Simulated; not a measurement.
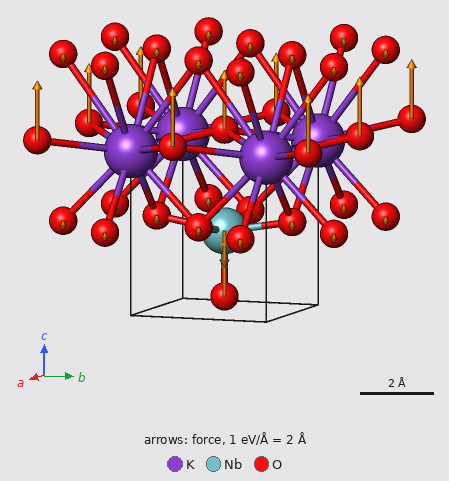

Starting geometry of a crystal of KNbO3 (set up in P4mm) with the computed forces as orange arrows. Style: ball-and-stick. Shown: the cell of the calculation, slightly off an axis.

Case: volume × 1.10, shape and atoms relaxed.

The calculation used DFT PBE, scalar-relativistic, plane waves, PAW.

Input file:
```yaml
crystal:
  lattice:
    - [3.9970036895, 0.0, 0.0]
    - [0.0, 3.9970036895, 0.0]
    - [0.0, 0.0, 4.635855125]
  atoms:
    - { symbol: K, position: [0.0, 0.0, -0.0142721385] }
    - { symbol: Nb, position: [0.5, 0.5, 0.4760917067] }
    - { symbol: O, position: [0.5, 0.5, 0.0830422376] }
    - { symbol: O, position: [0.5, 0.0, 0.548569097] }
    - { symbol: O, position: [0.0, 0.5, 0.548569097] }
basis:
  ecutwfc: 420
kpoints:
  mp_grid: { grid: [8, 8, 8] }
hamiltonian:
  xc: pbe
scf:
  occupations: { method: gaussian, width: 0.02 }
output:
  forces: true
  stress: true
  eigenvalues: true
relax:
  adjacent_minimum: "off"
  f_tol: 0.01
  max_steps: 30
  cell: { stress_tol: 0.1, fix: [volume] }
```

Launched with:
```bash
dft run input.yaml --threads 1 --pin off --max-ram 2560MiB --backend cpu --events-out ev --progress --plain --runs-dir out
```

Q: What follows when this structure is relaxed?

A: It isn't relaxed: the largest force vector, on O3, is 0.83 eV/Å. The final displacements follow the starting forces only in part (cosine between the two patterns 0.65). Over 7 accepted moves (10 points after the start) the energy falls by 11.0 meV per atom. Largest force component: 0.83 eV/Å at the start, 0.0032 eV/Å at the end. The pressure goes from −5.67 to 0.36 GPa. The line search rejected the trial step at point 8 of the run, counted from 0. At 2 points the geometry stayed and the basis and grid were re-selected for the new cell (energy shift of 1.1 meV per atom at most each time). The largest move relative to the cell is that of K1, 0.096 Å along −c. By element the largest moves are K 0.096 Å, O 0.090 Å, Nb 0.039 Å. The drawn cell changes at constant volume: a = b 3.997 → 3.895 Å (−2.6 %), c 4.636 → 4.882 Å (+5.3 %). Near-neighbour distances that change, for instance: K1–O4 3.287 → 3.465 Å, K1–O4 (another image) 2.846 → 2.803 Å, Nb2–O4 2.027 → 1.991 Å, Nb2–O3 1.822 → 1.791 Å. Bond angles that change, for instance: K1–O3–K1 161.9° → 153.0°, Nb2–O4–Nb2 160.9° → 155.9°, O4–Nb2–O4 160.9° → 155.9°. The space group stays P4mm (No. 99).

Time and hardware: the PBE fixed-volume relaxation behind this (5 atoms in its input) took 3.1 min on one thread of Arm Neoverse V1. The host was shared, and the program was a development build.
